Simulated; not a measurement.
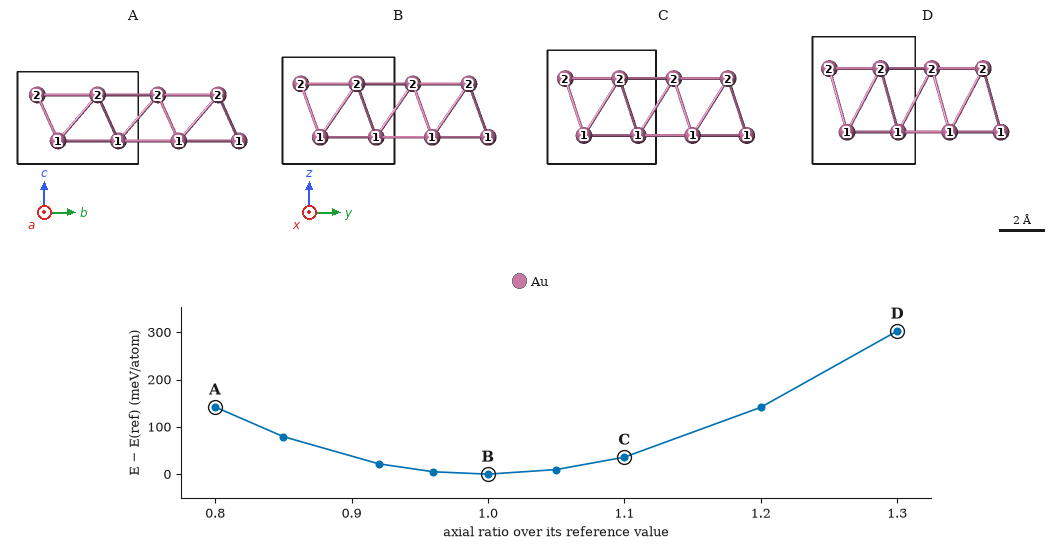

Energy scan for crystalline Au (Cmcm), in which the ratio of the cell's length along z to its lengths across, counted as 1 for the reference, is changed at fixed volume (a c/a path), with the atoms kept at their fractional coordinates. x, y and z are the Cartesian axes of the input. The lettered frames are marked on the plot. A ball-and-stick model of the conventional cell (2 times the calculation's cell), repeated 2 × 2 × 1 with one cell outlined, seen along the a axis. Lengths and directions refer to the drawn axes.

Level of theory: DFT PBEsol, scalar-relativistic, plane waves, PAW. (plane-wave cutoff 420 eV; k-point mesh 26 × 26 × 14; occupations gaussian; smearing width 0.15 eV; no spin polarisation). Energies (free energies at the smearing named) are counted from the relaxed crystal.

Question: Read off the main features of the energy profile.

Answer: Of the computed points the lowest is at the relative ratio 1.00, 0 meV/atom. At the ends of the scan the energy is 142 meV/atom (0.80) and 302 meV/atom (1.30). The distortion keeps the space group Cmcm. At the relative ratio 1.30 the cell of the drawing goes a 2.820 → 2.584 Å, b 5.034 → 4.612 Å, c 4.801 → 5.718 Å.

The computed points:

```
axial ratio over its reference value  E − E(ref) (meV/atom)
                                0.80                    142
                                0.85                     79
                                0.92                     22
                                0.96                      5
                                1.00                      0
                                1.05                     10
                                1.10                     36
                                1.20                    141
                                1.30                    302
```

Run times: 9 of the runs behind this (PBEsol single point; inputs of 2 atoms) took 23 to 33 s of wall time each (median 25 s), on one thread of Intel Xeon 6975P-C (Granite Rapids). Launch command: `dft run input.yaml --threads 1 --pin off --max-ram 2560MiB --backend cpu --events-out ev --progress --plain --runs-dir out`. The hosts were shared with other jobs. The program was a development build.
